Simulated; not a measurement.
A series of calculations on VRu

### Relaxation

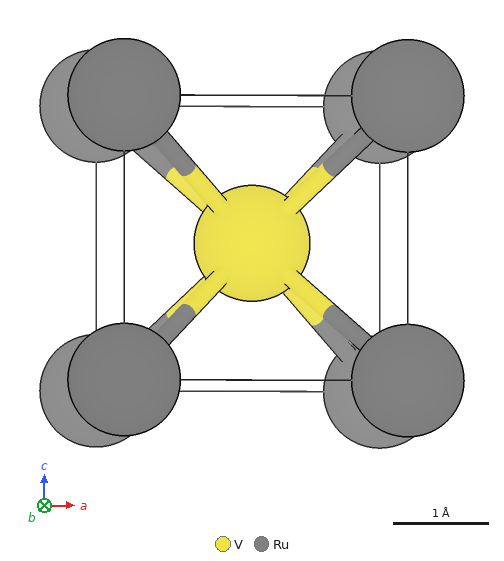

This is the input geometry for a relaxation of crystalline VRu (set up in Pm-3m). The picture is a ball-and-stick view of the cell of the calculation, seen from a free direction.

Method: DFT PBEsol, scalar-relativistic, plane waves, PAW.

Input file:
```yaml
crystal:
  lattice:
    - [3.0, 0.0, 0.0]
    - [0.0, 3.0, 0.0]
    - [0.0, 0.0, 3.0]
  atoms:
    - { symbol: V, position: [0.5, 0.5, 0.5], spin: 0.21 }
    - { symbol: Ru, position: [0.0, 0.0, 0.0] }
basis:
  ecutwfc: 420
kpoints:
  mp_grid: { grid: [14, 14, 14] }
hamiltonian:
  xc: pbesol
scf:
  occupations: { method: gaussian, width: 0.1 }
output:
  forces: true
  stress: true
  eigenvalues: true
  populations: true
  write_density: true
  write_potential: true
  elf: true
  volumetric_format: npy
magnetization:
  spin_polarized: true
relax:
  adjacent_minimum: "off"
  f_tol: 0.005
  max_steps: 80
  cell: { stress_tol: 0.05 }
```

Launched with:
```bash
dft run input.yaml --threads 1 --pin off --max-ram 2560MiB --backend cpu --events-out ev --progress --plain --runs-dir out
```

Where does the relaxation end?

After 3 accepted moves (4 points after the start) the energy has fallen by 8.9 meV per atom. All forces vanish by symmetry, so only the cell relaxes. The pressure goes from −7.14 to 0.00 GPa. The SCF was repeated once at an unchanged geometry on a basis and grid sized afresh for the cell, which shifted the energy by 0.1 meV per atom at most. No atom moves by more than 0.005 Å relative to the cell. The drawn cell changes as follows: a = b = c 3.000 → 2.971 Å (−1.0 %); the volume changes by −2.9 %. Among the contacts that change: V1–V1 3.000 → 2.971 Å, V1–Ru2 2.598 → 2.573 Å. The space group stays Pm-3m (No. 221).

Step by step:

| step | E − E(0), meV/atom | pressure, GPa | volume, Å³/atom | note |
| --- | --- | --- | --- | --- |
| 0 | 0.00 | -7.14 | 13.500 |  |
| 1 | -6.54 | 4.19 | 12.917 |  |
| 2 | -8.99 | -0.25 | 13.127 |  |
| 3 | -9.00 | -0.01 | 13.115 |  |
| 4 | -8.85 | 0.00 | 13.115 | same geometry, new basis |

After the run, drawn alike:

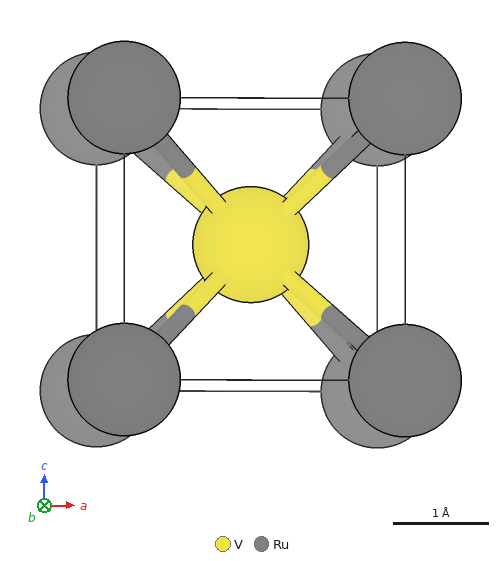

### A change

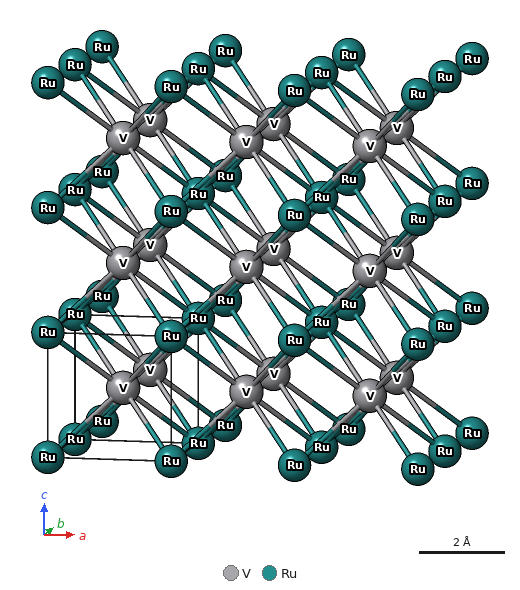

The starting point is crystalline VRu (set up in Pm-3m). A ball-and-stick model of the cell of the calculation, repeated 3 × 2 × 3 with one cell outlined, seen slightly off an axis.

These are results of an electronic-structure code, DFT PBEsol, scalar-relativistic, plane waves, PAW, not measurements. (plane-wave cutoff 420 eV; occupations gaussian; smearing width 0.1 eV; collinear spin) The k-mesh is chosen for each cell (14×14×14, 16×16×16).

Change: The crystal is put under a hydrostatic pressure of 90 GPa. Cell and atoms are relaxed at that pressure.

What is the effect?

Answer. The volume changes by −18.8 %, with a = b = c 2.971 → 2.771 Å (−6.7 %). No atom moves by more than 0.005 Å relative to the cell. Near-neighbour distances before and after: Ru–V 2.573 → 2.400 Å. The space group stays Pm-3m (No. 221). Energy change: +575 meV per atom. (The two runs use different k-meshes.) The pressure goes from 0.0 to 90.0 GPa. The absolute magnetisation per cell goes from 0.33 to 0.00 μB (net moment 0.30 and 0.00 μB).

The changed structure in the same view:

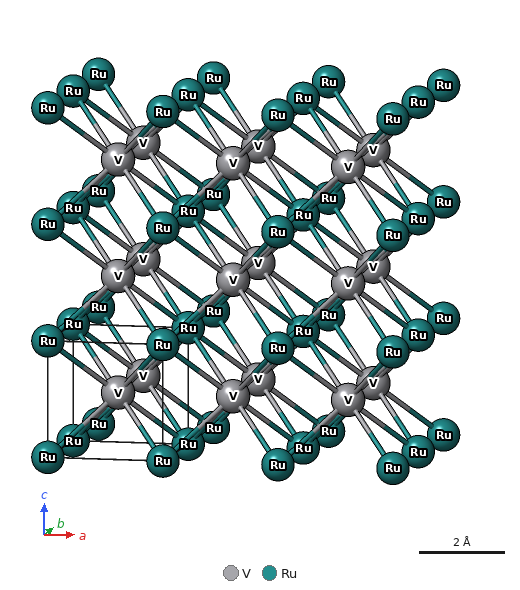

### Series

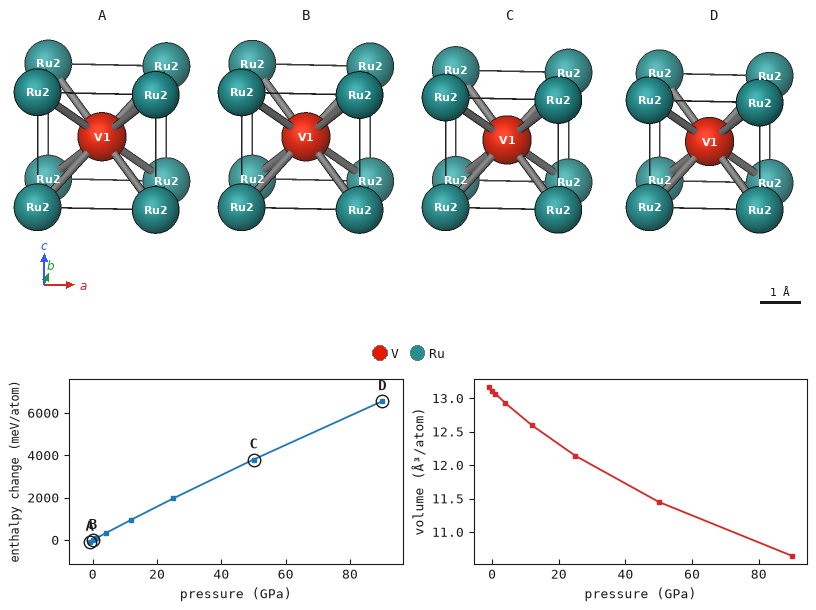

Members of a series of calculations on crystalline VRu (set up in Pm-3m), marked on the first curve. A ball-and-stick model of the cell of the calculation, seen from a free direction.

Level of theory: DFT PBEsol, scalar-relativistic, plane waves, PAW. Set-up: plane-wave cutoff 420 eV; occupations gaussian; smearing width 0.1 eV; collinear spin. The k-mesh is chosen for each cell (14×14×14, 16×16×16).

Question: How does the crystal respond to pressure?

Answer: The structure is relaxed at several pressures. A (pressure −1.0 GPa): enthalpy change −82.0 meV/atom, volume 13.17 Å³ per atom. B (pressure 0.0 GPa): enthalpy change 0.0 meV/atom, volume 13.12 Å³ per atom. C (pressure 50.0 GPa): enthalpy change 3802 meV/atom, volume 11.45 Å³ per atom. D (pressure 90.0 GPa): enthalpy change 6554 meV/atom, volume 10.64 Å³ per atom. The rest compares A with D. The drawn cell changes as follows: a = b = c 2.975 → 2.771 Å (−6.8 %); the volume changes by −19.1 %. Among the bonded contacts that change: Ru–V 2.576 → 2.400 Å.

Run times: 8 of the runs behind this (inputs of 2 atoms) took 19 to 65 s of wall time each (median 41 s), on one thread of Arm Neoverse V1. Among them: PBEsol cell relaxation, 65 s. The hosts were shared with other jobs. The program was a development build.
